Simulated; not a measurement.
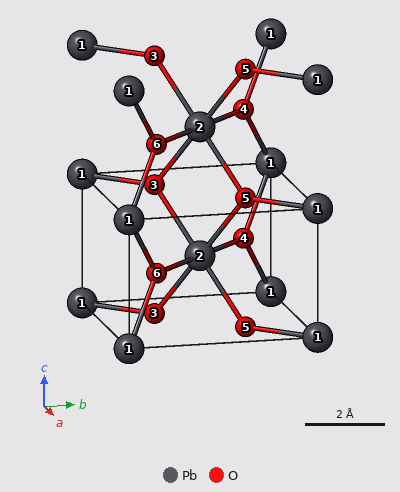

*The structure as given in the input (ball-and-stick view of the cell of the calculation, repeated 1 × 1 × 2, seen slightly off an axis; atoms are numbered from 1 in the order of the input).*

Near neighbours in the crystal (not all of them lie inside the picture): Pb has 6 O at 2.15 to 2.17 Å; O has 3 Pb at 2.15 to 2.17 Å.

Run report: PbO₂, geometry relaxation

- system: PbO₂ (P4₂/mnm, 6 atoms in the cell)
- method: DFT, PBE, plane-wave PAW, default files, scalar-relativistic, no spin polarisation

The structure derives from an entry of the Crystallography Open Database. It belongs to a series of runs on one base structure; here: ions relaxed at fixed cell. Figures and captions count atoms from 1; the log counts them from 0 in places.

Log
```
Warning: output.stress: scf.convergence.dr2_threshold = 1e-7 eV (the SCF's general default) is looser than the 6e-10 eV advised for a printed stress (1e-10 eV for each atom of the cell: 6). What an SCF threshold leaves in a stress goes as its square root, and in the free energy as the threshold itself, and one threshold admits the most on a small cell: of the crystals measured, under no hybrid functional and no lock of the moments, on runs that ended without the residual-converged pass, on stresses that held no estimate of that error, the worst erred by over 100 MPa in a component at 1e-7 eV an atom and by under 5 at 1e-10. Every solve of this run answers to scf.convergence.dr2_threshold, and the tensor of one is reported: a single SCF on the reported geometry and on this run's grids (its basis.xc_grid and basis.ecutrho_ratio typed), with scf.convergence.dr2_threshold at 6e-10 eV or tighter, prints it and tightens no other solve. Else set scf.convergence.dr2_threshold to 6e-10 eV or tighter. The threshold is an SCF's pass mark: one that does not reach it within its budget of iterations ends unconverged, or closes short of it on a stop that the run arms, and scf.convergence.dr2_threshold's page says what that costs each kind of run
Pb: output.efg is read without spin–orbit coupling, which moves field gradients at and beside such atoms by some per cent and up to a factor of two; PAW files take it under magnetization.noncollinear and magnetization.spin_orbit
Engine: dft, aarch64-unknown-linux-gnu
Pseudopotentials: kind: paw
Pseudopotential: Pb, paw, valence charge 14, recommended cutoff 420 eV (normal), Pb.paw
Pseudopotential: O, paw, valence charge 6, recommended cutoff 420 eV (normal), O.paw
Functional definition: PBE
  parameter kappa = 0.804
  parameter beta = 0.06672455060314922
  exchange = pbe_x(kappa = kappa, mu = beta*pi^2/3)
  correlation = pbe_c(beta = beta)
Crystal: 6 atoms, lattice volume = 83.271 Å³
Basis set: ecut = 420 eV, 1623 PW (Γ), exchange–correlation on 72×72×48 points (8 copies of the dense FFT grid, shifted against one another)
Bands: 32, of which v1, the nominal top of the filled ones, is band 26 counted from 1 (25 counted from 0)
Symmetry: 16 space group operations
Space group: P42/mnm (ITA 136), of the structure as read, at distance tolerance 4.4e-5 Å
k-points: 24 of 175
Non-local potential: Pb, projectors of the file, l = 0: 2, l = 1: 2, l = 2: 2, l = 3: 2
Non-local potential: O, projectors of the file, l = 0: 2, l = 1: 2, l = 2: 1
PAW form: soft (Blöchl's): semilocal exchange-correlation on the pseudo side does not see the compensation charge
PAW one-centre angular grid: Pb, 590 points (default); XC on 64 Gauss nodes
PAW one-centre angular grid: O, 110 points (default); XC on 64 Gauss nodes
Initial density: superposition of atomic densities (neutral atoms: chi_scale 0, normalization atom), corrected by the library's trained network
Initial wavefunctions: pseudopotential atomic-orbital guess
Functional: x = pbe(κ = 0.804, μ = 0.2195149727645171), c = pbe(β = 0.06672455060314922)
SCF iter   1: F=—  HF=-26077.317656 eV  |F-HF|=—  |Δ(HF+E_count)|=         —  Δρ=3.34e-3  dr2=6.59e-3  ethr=1.77e-3  ⟨swp⟩=6.8  Hψ=3573  notcnv=0
preconditioner: auto → Resta (q_TF=auto, 2.522 Å⁻¹)  ε∞=4.2  [insulator: Δε(μ)=0.135 eV  Ē_g=16.438 eV  σ=0.020 eV  W_gap=0.92  n_scr=18 (ndim 8)  ℏωp=29.3 eV  f_vac=0.053  D(μ)=0.07/eV (n_scr^D=0)  ε∞_Penn≈4.2]
SCF iter   2: F=—  HF=-26077.317581 eV  |F-HF|=—  |Δ(HF+E_count)|=   7.50e-5  Δρ=1.49e-3  dr2=9.64e-4  ethr=1.27e-5  ⟨swp⟩=3.0  Hψ=1709  notcnv=0  defer=37
SCF iter   3: F=—  HF=-26077.317825 eV  |F-HF|=—  |Δ(HF+E_count)|=   2.45e-4  Δρ=7.05e-4  dr2=3.50e-4  ethr=1.85e-6  ⟨swp⟩=2.5  Hψ=1042  notcnv=0  defer=37
SCF iter   4: F=—  HF=-26077.317999 eV  |F-HF|=—  |Δ(HF+E_count)|=   1.73e-4  Δρ=1.15e-4  dr2=1.17e-5  ethr=6.73e-7  ⟨swp⟩=2.0  Hψ=1193  notcnv=0  defer=37
iter 5 did not close the SCF: its close was put off for the readings that it lacked (scf_convergence_deferred on its scf_iter line)
SCF iter   5: F=-26077.318014 eV  HF=-26077.318013 eV  |F-HF|=5.65e-7  |Δ(HF+E_count)|=   1.44e-5  Δρ=2.51e-5  dr2=4.96e-7  ethr=2.26e-8  ⟨swp⟩=2.5  Hψ=1426  notcnv=0  defer=37
SCF iter   6: F=-26077.318014 eV  HF=-26077.318014 eV  |F-HF|=1.91e-8  |Δ(HF+E_count)|=   6.29e-7  Δρ=4.95e-6  dr2=2.62e-8  ethr=9.54e-10  ⟨swp⟩=2.4  Hψ=2594  notcnv=0
SCF 1 converged in 6 iterations: F = -26077.318014 eV  dr2 = 2.62e-8
  greatest PAW one-centre occupation: 0.988 electrons in one spin orbital (limit 2), on the Pb atom at site 0 (counted from 0), in its partial waves of l = 2
relax step   1: F+E_penalty+E_count = -26077.31801393 eV  Δ(F+E_penalty+E_count) = +0.000e0 eV  max|allowed force component| = 1.270e-3 eV/Å  Δτ_max = 0.0000 Å  (6 SCF iters, dr2 threshold 1.00e-5 eV, accepted)
Initial density: handed on by an earlier stage of this run
Initial wavefunctions: those handed on with the density
iter 1 solved again at ethr=5.26e-11 eV; its pass at ethr=3.10e-3 eV (dr2=2.73e-8 eV) is discarded
SCF iter   1: F=—  HF=-26077.318190 eV  |F-HF|=—  |Δ(HF+E_count)|=         —  Δρ=5.15e-6  dr2=2.74e-8  ethr=5.26e-11  ⟨swp⟩=1.0  Hψ=2131  notcnv=0  defer=37
preconditioner: auto → Resta (q_TF=auto, 2.522 Å⁻¹)  ε∞=4.2  [insulator: Δε(μ)=0.134 eV  Ē_g=16.439 eV  σ=0.020 eV  W_gap=0.92  n_scr=18 (ndim 8)  ℏωp=29.3 eV  f_vac=0.048  D(μ)=0.07/eV (n_scr^D=0)  ε∞_Penn≈4.2]
SCF iter   2: F=—  HF=-26077.318014 eV  |F-HF|=—  |Δ(HF+E_count)|=   1.77e-4  Δρ=3.30e-6  dr2=1.16e-8  ethr=5.26e-11  ⟨swp⟩=5.0  Hψ=2500  notcnv=0
SCF iter   3: F=-26077.318014 eV  HF=-26077.318014 eV  |F-HF|=1.21e-9  |Δ(HF+E_count)|=   1.18e-8  Δρ=2.57e-6  dr2=5.28e-9  ethr=2.23e-11  ⟨swp⟩=3.0  Hψ=2492  notcnv=0
SCF 2 converged in 3 iterations: F = -26077.318014 eV  dr2 = 5.28e-9
  greatest PAW one-centre occupation: 0.988 electrons in one spin orbital (limit 2), on the Pb atom at site 1 (counted from 0), in its partial waves of l = 2
relax step   2: F+E_penalty+E_count = -26077.31801394 eV  Δ(F+E_penalty+E_count) = -3.518e-9 eV  max|allowed force component| = 1.260e-3 eV/Å  Δτ_max = 0.0000 Å  (3 SCF iters, accepted)
NSCF: frozen V_eff on 24 k-points
the band table was solved once a step of the walk had ended and its energy, with any forces and stress, was formed, with the checks that follow a solve (3544 applications of the Hamiltonian). They found nothing against the state; the energy, forces and stress were not computed again (output.eigenvalues in the input reference)
SCF converged after 3 iterations
Free energy (F): -26077.318014 eV
Harris-Foulkes:  -26077.318014 eV  (|F-HF|=1.21e-9)
Internal energy: -26077.317879 eV  (E = F + TS)
E sigma→0 (E₀):  -26077.317946 eV
Entropy (-TS):   -0.000135 eV (-0.022 meV/atom)
Fermi energy:    8.225277 eV
--- Per-component energies (eV) ---
  E_band       = -71.659018
  E_kinetic    = 1284.703541
  E_local      = -3396.392711  (includes V_loc(G=0)·N_el)
  E_nonlocal   = 904.891432
  E_hartree    = 1309.372126
  E_xc         = -727.082459
  E_vxc        = -630.839142  (∫ρ·V_xc dr)
  E_paw        = -21469.457934  (= ΣΔE_a)
  E_vpaw       = -852.775371  (= ΣTr[D̂ρ^β])
  E_aug_tail   = 0.009643  (compensation charges beyond the density's cutoff)
  E_ewald      = -3983.361518
  E_smearing   = -0.000135  (= −TS)
  E_closure    = -0.000000  (closes the sum)
  Σ components = -26077.318014   (vs F -26077.318014, Δ=0.00e0)
--- Forces (eV/Å), atoms counted from 1 ---
  atom   1  Pb     0.00000000    -0.00000000     0.00000000
  atom   2  Pb     0.00000000     0.00000000     0.00000000
  atom   3  O     -0.00125995    -0.00125995     0.00000000
  atom   4  O      0.00125995    -0.00125995     0.00000000
  atom   5  O      0.00125995     0.00125995     0.00000000
  atom   6  O     -0.00125995     0.00125995     0.00000000
  max |Σ_I F_I| component: 3.47e-18 eV/Å
--- Stress (GPa, compression-positive) ---
        8.254854       0.000000       0.000000
        0.000000       8.254854       0.000000
        0.000000       0.000000      10.136036
  P = ⅓ Tr σ = 8.8819 GPa (88.819 kbar)
--- PAW observables at the nuclei: V_zz in 10²¹ V/m², potentials from the cell's mean, atoms counted from 1 ---
  atom   1  Pb V_zz =   +13.378425   η = 0.4930   by run symmetry: allowed
            electrostatic potential = -17480.385308 V   contact ρ = 16531424.487951 e/Å³
  atom   2  Pb V_zz =   +13.378425   η = 0.4930   by run symmetry: allowed
            electrostatic potential = -17480.385308 V   contact ρ = 16531424.487951 e/Å³
  atom   3  O  V_zz =   -12.645400   η = 0.2023   by run symmetry: allowed   C_q = +7.8215 MHz
            electrostatic potential = -627.244316 V   contact ρ = 2159.512272 e/Å³
  atom   4  O  V_zz =   -12.645400   η = 0.2023   by run symmetry: allowed   C_q = +7.8215 MHz
            electrostatic potential = -627.244316 V   contact ρ = 2159.512272 e/Å³
  atom   5  O  V_zz =   -12.645400   η = 0.2023   by run symmetry: allowed   C_q = +7.8215 MHz
            electrostatic potential = -627.244316 V   contact ρ = 2159.512272 e/Å³
  atom   6  O  V_zz =   -12.645400   η = 0.2023   by run symmetry: allowed   C_q = +7.8215 MHz
            electrostatic potential = -627.244316 V   contact ρ = 2159.512272 e/Å³
--- Band table (eV; the first three rows and the last of 24) ---
  k-point 0: bands = ["-10.1627", "-10.0398", "-8.3550", "-8.3550", "-7.3594", "-7.1324", "-7.0925", "-7.0925", "-6.9101", "-6.7897", "-6.7505", "-6.7281", "-6.7281", "-4.5821", "0.1040", "4.8238", "4.8623", "4.8623", "6.0996", "6.4491", "6.4624", "7.5927", "7.5927", "7.6263", "7.6263", "7.6341", "8.2795", "12.6705", "14.1894", "14.1894", "17.9734", "18.2759"]
  k-point 1: bands = ["-10.0087", "-9.9297", "-8.7453", "-8.7453", "-7.3135", "-7.0737", "-6.8960", "-6.8090", "-6.8090", "-6.7828", "-6.7523", "-6.5350", "-6.5350", "-4.7422", "0.0114", "4.6418", "4.8048", "5.0178", "5.0178", "6.1836", "6.8566", "6.9583", "6.9583", "7.6840", "7.6840", "8.1451", "8.7984", "12.8110", "14.9097", "14.9097", "16.9236", "19.3137"]
  k-point 2: bands = ["-9.6588", "-9.6421", "-9.2597", "-9.2597", "-7.1499", "-6.9329", "-6.8599", "-6.8499", "-6.8499", "-6.7606", "-6.7601", "-5.7632", "-5.7632", "-5.2443", "-0.0381", "2.8395", "4.8480", "5.2704", "5.2704", "6.0545", "6.0545", "6.3042", "6.4310", "7.6024", "7.6024", "7.7848", "10.4385", "12.8781", "16.3905", "16.3923", "16.3923", "18.9417"]
  k-point 23: bands = ["-9.7496", "-9.5851", "-9.3413", "-9.0957", "-6.9160", "-6.9060", "-6.7875", "-6.7833", "-6.7752", "-6.7577", "-6.5652", "-6.3019", "-5.2463", "-5.0490", "0.4132", "0.5506", "4.3345", "4.3640", "5.0150", "6.1322", "6.3365", "7.2959", "7.4872", "7.5104", "7.6345", "7.6499", "11.3235", "11.4207", "16.3309", "16.8383", "17.7986", "18.1805"]
--- Relaxed structure (2 steps of the walk, 2 accepted, 0 SCFs on fresh bases) ---
  F+E_penalty+E_count = -26077.31801394 eV   max|allowed force component| = 1.260e-3 eV/Å
  atoms:
    - { symbol: Pb, position: [0.0, 0.0, 0.0] }
    - { symbol: Pb, position: [0.5, 0.5, 0.5] }
    - { symbol: O, position: [0.3067, 0.3067, 0.0] }
    - { symbol: O, position: [0.19330000000000003, 0.8067000000000001, 0.5] }
    - { symbol: O, position: [0.6933, 0.6933, 0.0] }
    - { symbol: O, position: [0.8067000000000001, 0.19330000000000003, 0.5] }
--- Löwdin populations: 6 sites ---
  site symbol       q [e]
     0     Pb     12.3997
     1     Pb     12.3997
     2      O      6.7244
     3      O      6.7244
     4      O      6.7244
     5      O      6.7244
  spilling = 0.005829 (of n_electrons = 52.000000)
```

File populations.tsv
```
# site	symbol	l	j	q
# orbitals = lowdin
# n_electrons = 52.000000
# spilling = 0.005829
0	Pb	0_6S	-	1.104677
0	Pb	1_6P	-	1.310180
0	Pb	2_5D	-	9.984848
1	Pb	0_6S	-	1.104677
1	Pb	1_6P	-	1.310180
1	Pb	2_5D	-	9.984848
2	O	0_2S	-	1.770383
2	O	1_2P	-	4.953988
3	O	0_2S	-	1.770383
3	O	1_2P	-	4.953988
4	O	0_2S	-	1.770383
4	O	1_2P	-	4.953988
5	O	0_2S	-	1.770383
5	O	1_2P	-	4.953988
```

Trajectory as extended XYZ (Å, eV, eV/Å), 2 frames, from step=1 to step=2
```
6
Lattice="4.9578 0.0000 0.0000 0.0000 4.9578 0.0000 0.0000 0.0000 3.3878" Properties=species:S:1:pos:R:3:forces:R:3 step=1 energy=-26077.31801
Pb    0.0000    0.0000    0.0000    0.0000   0.0000   0.0000
Pb    2.4789    2.4789    1.6939    0.0000   0.0000   0.0000
O     1.5206    1.5206    0.0000   -0.0013  -0.0013   0.0000
O     0.9583    3.9995    1.6939    0.0013  -0.0013   0.0000
O     3.4372    3.4372    0.0000    0.0013   0.0013   0.0000
O     3.9995    0.9583    1.6939   -0.0013   0.0013   0.0000
6
Lattice="4.9578 0.0000 0.0000 0.0000 4.9578 0.0000 0.0000 0.0000 3.3878" Properties=species:S:1:pos:R:3:forces:R:3 step=2 energy=-26077.31801
Pb    0.0000    0.0000    0.0000    0.0000   0.0000   0.0000
Pb    2.4789    2.4789    1.6939    0.0000   0.0000   0.0000
O     1.5206    1.5206    0.0000   -0.0013  -0.0013   0.0000
O     0.9583    3.9995    1.6939    0.0013  -0.0013   0.0000
O     3.4372    3.4372    0.0000    0.0013   0.0013   0.0000
O     3.9995    0.9583    1.6939   -0.0013   0.0013   0.0000
```

The run was set up as follows.

Input
```yaml
crystal:
  lattice:
    - [4.9578, 0.0, 0.0]
    - [0.0, 4.9578, 0.0]
    - [0.0, 0.0, 3.3878]
  atoms:
    - { symbol: Pb, position: [0.0, 0.0, 0.0] }
    - { symbol: Pb, position: [0.5, 0.5, 0.5] }
    - { symbol: O, position: [0.3067, 0.3067, 0.0] }
    - { symbol: O, position: [0.1933, 0.8067, 0.5] }
    - { symbol: O, position: [0.6933, 0.6933, 0.0] }
    - { symbol: O, position: [0.8067, 0.1933, 0.5] }
kpoints:
  mp_grid: { grid: [5, 5, 7] }
scf:
  occupations: { method: fermi_dirac, width: 0.02 }
hamiltonian:
  xc: pbe
  pseudopotentials: { kind: paw }
output:
  forces: true
  stress: true
  populations: true
  efg: { quadrupole_moments_barn: { O: -0.02558 }, contact_densities: true }
relax:
  f_tol: 0.02
  max_steps: 60
```

Command:
```bash
dft run input.yaml --threads 1 --pin off --max-ram 3072MiB --backend cpu --events-out ev --progress --plain --runs-dir out
```

Key numbers

| quantity | value |
| --- | --- |
| outcome | converged |
| space group (tolerance 0.01 Å) | P4₂/mnm (136) |
| electrons treated | 52 |
| free energy | −26077.3180 eV |
| Fermi energy | 8.225 eV |
| pressure | 8.88 GPa |
| final volume | 83.27 Å³ |
| field gradient V_zz (10²¹ V/m²) | Pb 13.38, Pb 13.38, O −12.65, O −12.65, O −12.65, O −12.65 |
| largest force (length of the vector) at the end | 0.002 eV/Å |
| final cell | a = 4.958 Å, b = 4.958 Å, c = 3.388 Å, α = 90.00°, β = 90.00°, γ = 90.00° |
| hardware | 1 thread of Arm Neoverse V2, 112 GiB of memory available, shared host |
| wall time | 8.7 s |
| peak memory | 0.42 GiB |

Remarks

Warnings of the run: the field gradients leave out spin–orbit coupling; the SCF threshold is looser than advised for the printed stress. Spin–orbit coupling is left out, which matters for Pb. The cell is under a pressure of 8.9 GPa at this level, so it is not at its equilibrium volume.
